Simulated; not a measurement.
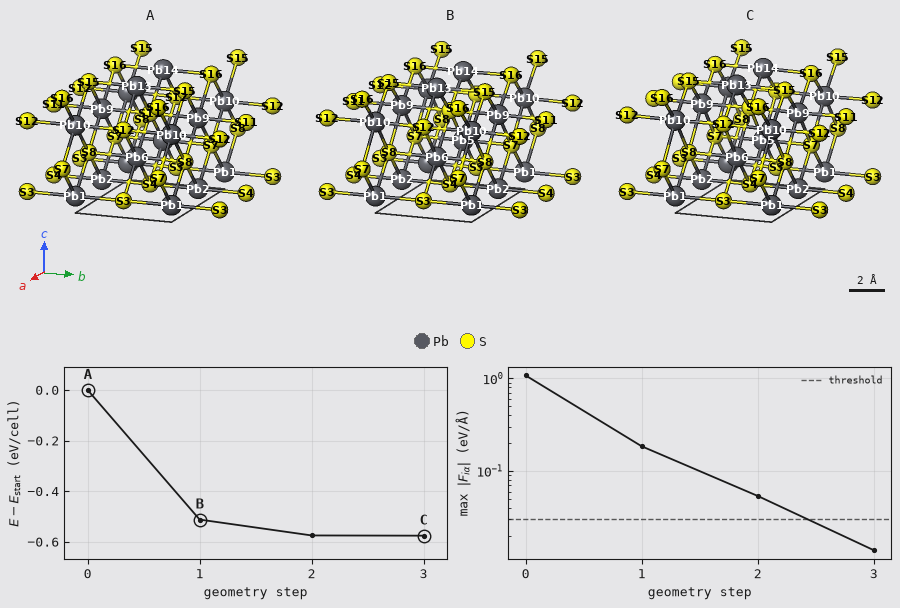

Frames of a constrained relaxation of a slab of composition PbS (cut from the Fm-3m phase), marked on the history of the run. Style: ball-and-stick. Shown: the cell of the calculation, outlined in the plane, without the vacuum (origin shifted), slightly off an axis.

Case: clean slab, lower planes held. The slab is the (1 1 0) face of PbS. 8 atoms are held fixed.

All numbers below come from an electronic-structure code, DFT PBE+D3(BJ), scalar-relativistic, plane waves, PAW.

Input file:
```yaml
crystal:
  lattice:
    - [8.3923151141, 0.0, 0.0]
    - [0.0, 5.934262927, 0.0]
    - [0.0, 0.0, 22.2942363356]
  atoms:
    - { symbol: Pb, position: [0.25, 0.5, 0.3588371398] }
    - { symbol: Pb, position: [0.75, 0.5, 0.3588371398] }
    - { symbol: S, position: [0.25, 0.0, 0.3588371398] }
    - { symbol: S, position: [0.75, 0.0, 0.3588371398] }
    - { symbol: Pb, position: [0.5, 0.0, 0.4529457133] }
    - { symbol: Pb, position: [0.0, 0.0, 0.4529457133] }
    - { symbol: S, position: [0.5, 0.5, 0.4529457133] }
    - { symbol: S, position: [0.0, 0.5, 0.4529457133] }
    - { symbol: Pb, position: [0.75, 0.5, 0.5470542867] }
    - { symbol: Pb, position: [0.25, 0.5, 0.5470542867] }
    - { symbol: S, position: [0.75, 0.0, 0.5470542867] }
    - { symbol: S, position: [0.25, 0.0, 0.5470542867] }
    - { symbol: Pb, position: [0.0, 0.0, 0.6411628602] }
    - { symbol: Pb, position: [0.5, 0.0, 0.6411628602] }
    - { symbol: S, position: [0.0, 0.5, 0.6411628602] }
    - { symbol: S, position: [0.5, 0.5, 0.6411628602] }
basis:
  ecutwfc: 420
kpoints:
  mp_grid: { grid: [2, 3, 1] }
hamiltonian:
  xc: pbe
  dispersion: d3bj
scf:
  occupations: { method: gaussian, width: 0.05 }
output:
  forces: true
  eigenvalues: true
  write_density: true
  write_potential: true
  elf: true
  volumetric_format: npy
relax:
  adjacent_minimum: "off"
  f_tol: 0.03
  max_steps: 70
  constraints: [{ sites: [0, 1, 2, 3, 4, 5, 6, 7] }]
efield:
  axis: 3
  dipole_correction: true
  ramp_width: 0.04
```

Launched with:
```bash
dft run input.yaml --threads 4 --pin off --max-ram 10240MiB --backend cpu --events-out ev --progress --plain --runs-dir out
```

Describe the path.

The energy falls by 0.576 eV per cell of the calculation in 3 geometry steps. The largest force component left free by the constraints goes from 1.1 to 0.014 eV/Å. The largest moves, 0.34 Å, are those of S11 and S12. S12 goes along the normal (+c). Largest moves by element: S 0.34 Å, Pb 0.30 Å. The cell stays as it was. Among the contacts that change: Pb5–S11 2.967 → 3.219 Å, S7–Pb10 2.967 → 3.183 Å, S11–Pb13 2.967 → 2.784 Å, Pb10–S15 2.967 → 2.793 Å. Bond angles that change, for instance: Pb13–S11–Pb14 90.0° → 97.8°, S11–Pb13–S12 90.0° → 97.8°, S15–Pb9–S16 90.0° → 97.4°. The run took 50 s on 4 threads of Intel(R) Xeon(R) Platinum 8488C (Sapphire Rapids) (shared host), peak memory 1.9 GiB. From step 0 to 1: Pb atoms move most (0.19 Å), energy −0.512 eV per cell of the calculation. From step 1 to 3: S and Pb atoms move most (0.18 Å), energy −63.6 meV per cell of the calculation.

```json
{"step": "0", "E − E(0), meV/atom": "0.00", "largest force component, eV/Å": "1.0760"}
{"step": "1", "E − E(0), meV/atom": "-32.00", "largest force component, eV/Å": "0.1848"}
{"step": "2", "E − E(0), meV/atom": "-35.91", "largest force component, eV/Å": "0.0537"}
{"step": "3", "E − E(0), meV/atom": "-35.97", "largest force component, eV/Å": "0.0139"}
```
